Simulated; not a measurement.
# Run report: MnSi15C16, single-point calculation (part 1 of 2)

- system: MnSi15C16 (defect cell, 32 atoms in the cell)
- method: DFT, PBE, plane waves, PAW, spin-polarised

The structure derives from a Materials Project entry. Some settings of this run were made unusual or wrong on purpose.

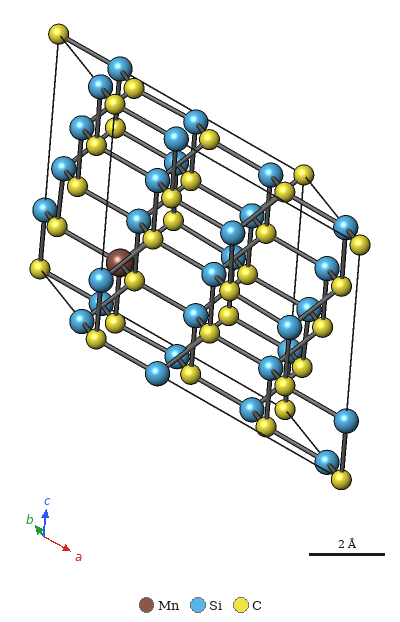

Fig. 1: The structure as given in the input (ball-and-stick view of the cell of the calculation, seen slightly off an axis). Near neighbours in the crystal (not all of them lie inside the picture): Mn has 4 C at 1.95 Å; Si has 4 C at 1.89 to 1.90 Å; C has 1 Mn at 1.95 Å and 3 Si at 1.89 Å; C has 4 Si at 1.89 to 1.90 Å.

**Input**
```yaml
crystal:
  lattice:
    - [-4.3797259407, -4.3797259407, 4.3797259407]
    - [4.3797259407, -4.3797259407, -4.3797259407]
    - [4.3797259407, 4.3797259407, 4.3797259407]
  atoms:
    - { symbol: Mn, position: [0.25, 0.75, 0.25], spin: 4.0 }
    - { symbol: Si, position: [0.0010274852, 0.75, 0.5015360652] }
    - { symbol: Si, position: [0.5015360652, 0.5010274852, 0.25] }
    - { symbol: Si, position: [0.25, 0.5010274852, 0.5015360652] }
    - { symbol: Si, position: [-0.0015360652, 0.4984639348, 0.74949142] }
    - { symbol: Si, position: [0.75, 0.75, 0.75] }
    - { symbol: Si, position: [0.5015360652, 0.75, 0.0010274852] }
    - { symbol: Si, position: [0.0010274852, 0.0015360652, 0.25] }
    - { symbol: Si, position: [0.75, 0.25, 0.25] }
    - { symbol: Si, position: [0.4989725148, 0.25050858, 0.4989725148] }
    - { symbol: Si, position: [0.25, 0.25, 0.75] }
    - { symbol: Si, position: [-0.0015360652, 0.24949142, -0.0015360652] }
    - { symbol: Si, position: [0.74949142, 0.4984639348, -0.0015360652] }
    - { symbol: Si, position: [0.75050858, -0.0010274852, 0.4989725148] }
    - { symbol: Si, position: [0.4989725148, -0.0010274852, 0.75050858] }
    - { symbol: Si, position: [0.25, 0.0015360652, 0.0010274852] }
    - { symbol: C, position: [0.25, 0.4930801097, 0.25] }
    - { symbol: C, position: [-0.0005248948, 0.4994751052, 0.4997159637] }
    - { symbol: C, position: [0.5005248948, 0.2502408585, 0.25] }
    - { symbol: C, position: [0.25, 0.2502408585, 0.5005248948] }
    - { symbol: C, position: [0.0002840363, 0.2497591415, 0.7497591415] }
    - { symbol: C, position: [0.7497591415, 0.5002840363, 0.7497591415] }
    - { symbol: C, position: [0.4997159637, 0.4994751052, -0.0005248948] }
    - { symbol: C, position: [0.9930801097, 0.75, 0.25] }
    - { symbol: C, position: [0.7502408585, 0.0005248948, 0.25] }
    - { symbol: C, position: [0.5069198903, 0.0069198903, 0.5069198903] }
    - { symbol: C, position: [0.25, 0.0005248948, 0.7502408585] }
    - { symbol: C, position: [-0.0005248948, -0.0002840363, -0.0005248948] }
    - { symbol: C, position: [0.7497591415, 0.2497591415, 0.0002840363] }
    - { symbol: C, position: [0.7502408585, 0.75, 0.5005248948] }
    - { symbol: C, position: [0.5005248948, 0.75, 0.7502408585] }
    - { symbol: C, position: [0.25, 0.75, -0.0069198903] }
  host:
    lattice:
      - [0.0, 2.1898629703, 2.1898629703]
      - [2.1898629703, 0.0, 2.1898629703]
      - [2.1898629703, 2.1898629703, 0.0]
    atoms:
      - { symbol: Si, position: [0.25, 0.25, 0.25] }
      - { symbol: C, position: [0.0, 0.0, 0.0] }
basis:
  ecutwfc: 420
  xc_grid: 2
kpoints:
  mp_grid: { grid: [2, 2, 2], shift: [0.0, 0.0, 0.0] }
hamiltonian:
  xc: pbe
scf:
  occupations: { method: gaussian, width: 0.01 }
  max_iter: 50
output:
  forces: true
  eigenvalues: true
magnetization:
  spin_polarized: true
  initial_magnetization: 15
```

Run on 4 threads of Arm Neoverse N1, 16 GiB of memory available, shared host.

Run as:
```bash
dft run input.yaml --threads 4 --pin off --max-ram 8192MiB --backend cpu --events-out ev --progress --plain --runs-dir out
```

**What the program printed**
```
Engine: dft, aarch64-unknown-linux-gnu
Pseudopotentials: kind: paw
Pseudopotential: Mn, paw, valence charge 15, recommended cutoff 420 eV (normal), Mn.paw
Pseudopotential: Si, paw, valence charge 4, recommended cutoff 420 eV (normal), Si.paw
Pseudopotential: C, paw, valence charge 4, recommended cutoff 420 eV (normal), C.paw
Functional definition: PBE
  parameter kappa = 0.804
  parameter beta = 0.06672455060314922
  exchange = pbe_x(kappa = kappa, mu = beta*pi^2/3)
  correlation = pbe_c(beta = beta)
Crystal: 32 atoms, lattice volume = 336.048 Å³
Basis set: ecut = 420 eV, 6603 PW (Γ), exchange–correlation on 108×108×108 points (8 copies of the dense FFT grid, shifted against one another)
Bands: 109, of which v1, the nominal top of the filled ones, is band 70 counted from 1 (69 counted from 0)
Symmetry: 24 space group operations
Space group: I-43m (ITA 217), of the structure as read, at distance tolerance 7.0e-5 Å
Magnetic group: BNS 217.78 (UNI 1580), of the structure as read, at distance tolerance 7.0e-5 Å
k-points: 3 of 8
Non-local potential: Mn, projectors of the file, l = 0: 3, l = 1: 2, l = 2: 3, l = 3: 1
Non-local potential: Si, projectors of the file, l = 0: 2, l = 1: 2, l = 2: 2
Non-local potential: C, projectors of the file, l = 0: 2, l = 1: 2, l = 2: 1
PAW form: soft (Blöchl's): semilocal exchange-correlation on the pseudo side does not see the compensation charge
PAW one-centre angular grid: Mn, 590 points (default); XC on 64 Gauss nodes
PAW one-centre angular grid: Si, 110 points (default); XC on 64 Gauss nodes
PAW one-centre angular grid: C, 110 points (default); XC on 64 Gauss nodes
Initial density: superposition of atomic densities (chi_scale 0.1, normalization cell, long waves kept (reshape's long-wave potential 0.17 eV rms))
Starting moments: Σ|m| = 15 μB on 32 of 32 sites
Initial wavefunctions: pseudopotential atomic-orbital guess
Functional: x = pbe(κ = 0.804, μ = 0.2195149727645171), c = pbe(β = 0.06672455060314922)
SCF iter   1: F=—  HF=-17313.155152 eV  |F-HF|=—  |Δ(HF+E_count)|=         —  Δρ=8.01e-2 (↑4.46e-2 ↓8.01e-2)  dr2=6.59e1  dr2_m=2.62e0  M=3.250 μB ∫|m|=3.720 μB  β_m=0.30  ethr=3.10e-3  ⟨swp⟩=6.2  Hψ=2870  notcnv=0  defer=47
Mixer restart at iter 1: flushing history
preconditioner: auto → Resta (q_TF=auto, 2.355 Å⁻¹)  ε∞=4.9  [insulator: Δε(μ)=0.084 eV  Ē_g=11.695 eV  σ=0.010 eV  W_gap=0.83  n_scr=78 (ndim 8)  ℏωp=23.2 eV  f_vac=0.000  D(μ)=26.50/eV (n_scr^D=320)  ε∞_Penn≈4.9]
spin=Collinear: Resta preconditioning applied to the charge; magnetization (m = ρ↑ − ρ↓) channel mixes plain (no charge-response kernel on spin).
SCF iter   2: F=—  HF=-17379.592627 eV  |F-HF|=—  |Δ(HF+E_count)|=    6.64e1  Δρ=5.10e-2 (↑4.31e-2 ↓5.10e-2)  dr2=2.47e1  dr2_m=2.25e0  M=3.000 μB ∫|m|=3.351 μB  β_m=0.49  ethr=3.10e-3  ⟨swp⟩=3.0  Hψ=1284  notcnv=0  defer=180
SCF iter   3: F=—  HF=-17444.076792 eV  |F-HF|=—  |Δ(HF+E_count)|=    6.45e1  Δρ=2.46e-2 (↑2.46e-2 ↓2.32e-2)  dr2=7.99e0  dr2_m=1.39e-1  M=3.000 μB ∫|m|=3.424 μB  β_m=0.49  ethr=3.10e-3  ⟨swp⟩=3.5  Hψ=1259  notcnv=0  defer=180
SCF iter   4: F=—  HF=-17454.087274 eV  |F-HF|=—  |Δ(HF+E_count)|=    1.00e1  Δρ=8.17e-3 (↑8.02e-3 ↓8.17e-3)  dr2=5.46e-1  dr2_m=8.22e-3  M=3.000 μB ∫|m|=3.385 μB  β_m=0.69  ethr=3.10e-3  ⟨swp⟩=3.2  Hψ=1220  notcnv=0  defer=180
SCF iter   5: F=—  HF=-17454.617538 eV  |F-HF|=—  |Δ(HF+E_count)|=   5.30e-1  Δρ=2.63e-3 (↑2.46e-3 ↓2.63e-3)  dr2=9.43e-2  dr2_m=2.35e-3  M=3.000 μB ∫|m|=3.408 μB  β_m=0.69  ethr=3.93e-4  ⟨swp⟩=2.0  Hψ=1040  notcnv=0  defer=180
SCF iter   6: F=—  HF=-17454.665659 eV  |F-HF|=—  |Δ(HF+E_count)|=   4.81e-2  Δρ=9.17e-4 (↑9.17e-4 ↓8.06e-4)  dr2=1.49e-2  dr2_m=4.49e-4  M=3.000 μB ∫|m|=3.418 μB  β_m=0.85  ethr=6.79e-5  ⟨swp⟩=3.0  Hψ=1086  notcnv=0  defer=180
SCF iter   7: F=—  HF=-17454.668988 eV  |F-HF|=—  |Δ(HF+E_count)|=   3.33e-3  Δρ=3.05e-4 (↑3.05e-4 ↓1.63e-4)  dr2=7.55e-4  dr2_m=2.78e-5  M=3.000 μB ∫|m|=3.419 μB  β_m=0.92  ethr=1.07e-5  ⟨swp⟩=2.7  Hψ=922  notcnv=0  defer=180
SCF iter   8: F=—  HF=-17454.669237 eV  |F-HF|=—  |Δ(HF+E_count)|=   2.49e-4  Δρ=8.80e-5 (↑8.80e-5 ↓4.80e-5)  dr2=7.09e-5  dr2_m=1.65e-6  M=3.000 μB ∫|m|=3.418 μB  β_m=0.96  ethr=5.43e-7  ⟨swp⟩=2.2  Hψ=938  notcnv=0  defer=180
SCF iter   9: F=—  HF=-17454.669239 eV  |F-HF|=—  |Δ(HF+E_count)|=   1.71e-6  Δρ=1.93e-5 (↑1.92e-5 ↓1.93e-5)  dr2=4.46e-6  dr2_m=2.50e-8  M=3.000 μB ∫|m|=3.418 μB  β_m=0.98  ethr=5.10e-8  ⟨swp⟩=2.0  Hψ=1089  notcnv=0  defer=180
SCF iter  10: F=—  HF=-17454.669239 eV  |F-HF|=—  |Δ(HF+E_count)|=   7.88e-7  Δρ=2.53e-6 (↑2.53e-6 ↓2.30e-6)  dr2=6.58e-8  dr2_m=8.89e-10  M=3.000 μB ∫|m|=3.418 μB  β_m=0.98  ethr=3.21e-9  ⟨swp⟩=2.0  Hψ=1055  notcnv=0  defer=180
SCF iter  11: F=-17454.669239 eV  HF=-17454.669239 eV  |F-HF|=1.71e-8  |Δ(HF+E_count)|=   4.53e-8  Δρ=1.41e-6 (↑1.41e-6 ↓1.16e-6)  dr2=2.19e-8  dr2_m=1.10e-10  M=3.000 μB ∫|m|=3.418 μB  ethr=4.73e-11  ⟨swp⟩=14.3  Hψ=4286  notcnv=0
SCF 1 converged in 11 iterations: F = -17454.669239 eV  dr2 = 2.19e-8
  greatest PAW one-centre occupation: 1.000 electrons in one spin orbital (limit 2), on the Mn atom at site 0 (counted from 0), in its partial waves of l = 1
```

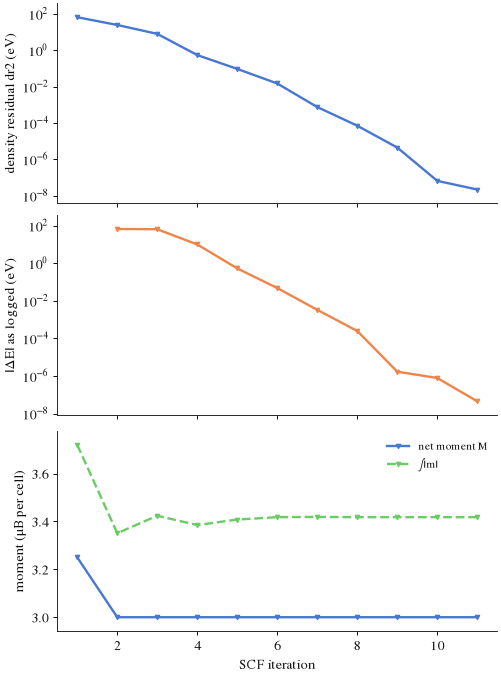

Fig. 2: Convergence of the self-consistent field: density residual dr2, size of the energy change and magnetic moment against the SCF iteration. The residual falls at every step. The net moment goes from 3.2 to 3.0 μB per cell.

```
SCF converged after 11 iterations
Magnetization: 3.0000 μB (71.0000 up, 68.0000 down)
Absolute magnetization: 3.4211 μB (∫|ρ↑−ρ↓|, with the PAW one-centre terms)
Spin contamination: 0.1298 ħ² per cell (⟨S²⟩ above its minimum at these occupations)
Per-site moments (μB) at R_I (Å): [(2.222956825655802, 0.8039503779843089), (0.0072951114733583265, 0.7791666292887388), (0.007295111473358203, 0.7791666292887388), (0.007295111473358255, 0.779166629288739), (0.00729511147335835, 0.7791666292887386), (0.0028451257054772803, 0.7809058070405571), (0.007295111473358474, 0.7791666292887388), (0.0072951114733577965, 0.7791666292887387), (0.002845125705477439, 0.7809058070405568), (0.00729511147335828, 0.7791666292887384), (0.0028451257054772677, 0.7809058070405569), (0.0072951114733582284, 0.7791666292887388), (0.0072951114733583195, 0.7791666292887387), (0.0072951114733582475, 0.7791666292887388), (0.007295111473358347, 0.7791666292887388), (0.007295111473358385, 0.7791666292887388), (-0.029052672140069114, 0.7791666292887388), (8.73290243646952e-5, 0.7804376883390176), (8.732902436466376e-5, 0.7804376883390177), (8.732902436466166e-5, 0.7804376883390174), (8.732902436472335e-5, 0.7804376883390175), (8.732902436476349e-5, 0.7804376883390173), (8.73290243648235e-5, 0.7804376883390173), (-0.029052672140069194, 0.7791666292887387), (8.732902436499857e-5, 0.7804376883390177), (-0.029052672140068975, 0.7791666292887384), (8.732902436470858e-5, 0.7804376883390176), (8.732902436490535e-5, 0.7804376883390175), (8.732902436475519e-5, 0.7804376883390175), (8.732902436471563e-5, 0.7804376883390175), (8.732902436463485e-5, 0.7804376883390174), (-0.029052672140068743, 0.7791666292887386)]
Free energy (F): -17454.669239 eV
Harris-Foulkes:  -17454.669239 eV  (|F-HF|=1.71e-8)
Internal energy: -17454.668275 eV  (E = F + TS)
E sigma→0 (E₀):  -17454.668757 eV
Entropy (-TS):   -0.000964 eV (-0.030 meV/atom)
Fermi energy:    10.646908 eV
--- Per-component energies (eV) ---
  E_band       = 131.893214
  E_kinetic    = 2416.234998
  E_local      = -4725.428102  (includes V_loc(G=0)·N_el)
  E_nonlocal   = 1043.751982
  E_hartree    = 1838.182121
  E_xc         = -1740.548449
  E_vxc        = -1840.721182  (∫ρ·V_xc dr)
  E_paw        = -10577.303958  (= ΣΔE_a)
  E_vpaw       = -438.299419  (= ΣTr[D̂ρ^β])
  E_aug_tail   = 0.000170  (compensation charges beyond the density's cutoff)
  E_ewald      = -5709.557037
  E_smearing   = -0.000964  (= −TS)
  E_closure    = 0.000000  (closes the sum)
  Σ components = -17454.669239   (vs F -17454.669239, Δ=0.00e0)
```
